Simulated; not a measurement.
Given this structure:

```yaml
crystal:
  lattice:
    - [6.20461, 0.00000, 0.00000]
    - [-3.10231, 5.37335, 0.00000]
    - [0.00000, 0.00000, 4.97407]
  atoms:
    - { symbol: Cs, position: [0.66667, 0.33333, 0.30030] }
    - { symbol: Cs, position: [0.33333, 0.66667, 0.69970] }
    - { symbol: Ti, position: [0.00000, 0.00000, 0.00000] }
    - { symbol: F, position: [0.14476, 0.85524, 0.21158] }
    - { symbol: F, position: [0.14476, 0.28951, 0.21158] }
    - { symbol: F, position: [0.71049, 0.85524, 0.21158] }
    - { symbol: F, position: [0.85524, 0.14476, 0.78842] }
    - { symbol: F, position: [0.28951, 0.14476, 0.78842] }
    - { symbol: F, position: [0.85524, 0.71049, 0.78842] }
```

Question: Interpret the file: composition, symmetry and coordination.

Answer: The stoichiometry is Cs2TiF6. Space group: P-3m1 (No. 164). Lattice: primitive hexagonal. Atoms per cell: 9 (2 Cs, 1 Ti, 6 F). The polyhedra are TiF6 octahedra; they share no atoms with one another. About every Cs there are twelve F at 3.14 to 3.25 Å. Around each Ti lie six F in an octahedral arrangement at 1.88 Å. F is linked to four Cs and one Ti in a distorted square pyramidal arrangement (3.14 to 3.25 Å to Cs, 1.88 Å to Ti). With all bonds counted the structure is a three-dimensional framework. Leaving out the bonds to Cs, what remains is separate TiF6 groups.

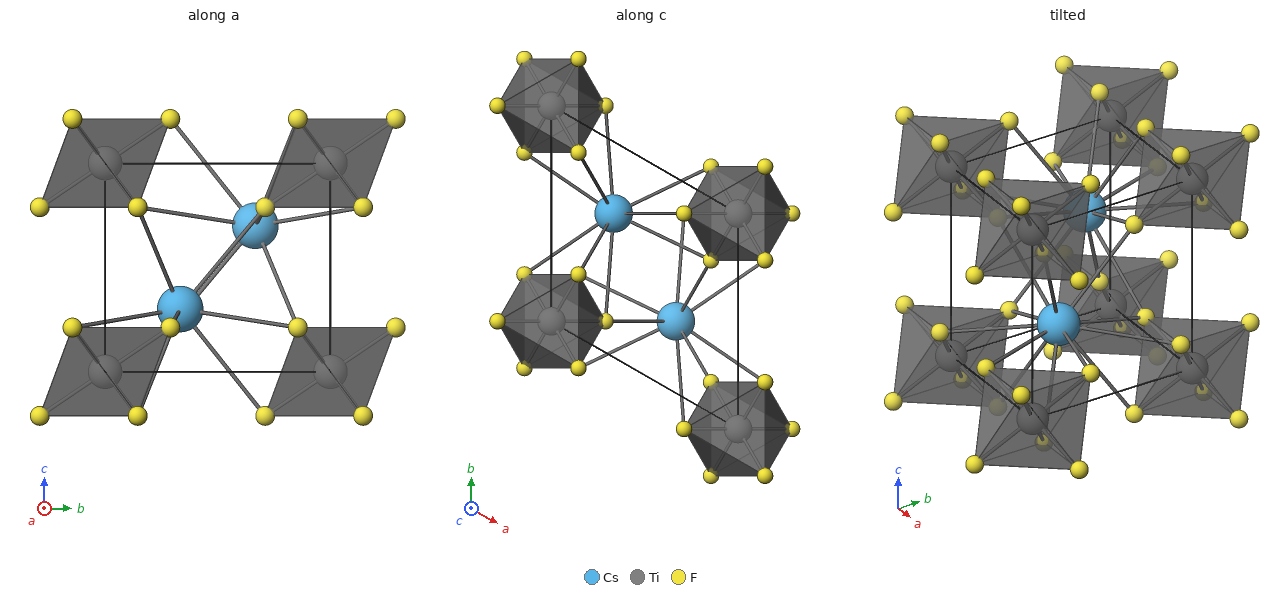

Structure drawing (polyhedral), viewed along the a axis, along the c axis and slightly off an axis. The parallelepiped is the conventional unit cell. Some neighbours outside the box are added. Colours: caesium blue, titanium grey, fluorine yellow.

It goes back to a measured structure from the Crystallography Open Database. Earlier steps of the study may have refined or changed the cell and positions. It was the input of a calculation with the program.
